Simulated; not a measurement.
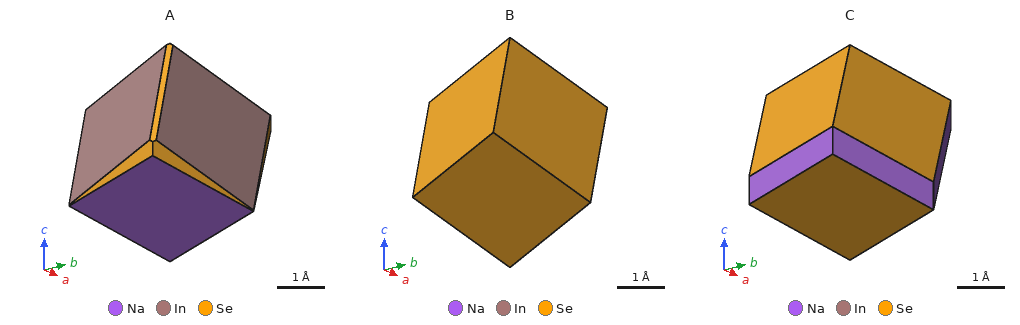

Computed Voronoi cells of the 3 sites of this structure, drawn to one scale and in one orientation; each face has the colour of the neighbour behind it.

NaInSe2, space group R-3m:H (No. 166), a = 3.972 Å, b = 3.972 Å, c = 20.890 Å, α = 90.00°, β = 90.00°, γ = 120.00°

```
site  Wyckoff       x       y       z
  Na       3b  0.6667  0.3333  0.8333
  In       3a  0.0000  0.0000  0.0000
  Se       6c  0.3333  0.6667  0.9267
```

Origin: a calculation's input that goes back to an entry of the Crystallography Open Database (an earlier step may have relaxed or displaced it).

**Which cell belongs to which site?**

A is Se (6 faces above 1 % of the solid angle, 23.7 Å³, facing In 50 %, Na 43 %, Se 7 %); B is In (6 faces above 1 % of the solid angle, 21.0 Å³, facing only Se); C is Na (12 faces above 1 % of the solid angle, 26.6 Å³, mostly facing Se).

The PBE single point behind this (4 atoms in its input) took 14 s of wall time on one thread (processor not recorded). The program was a development build.
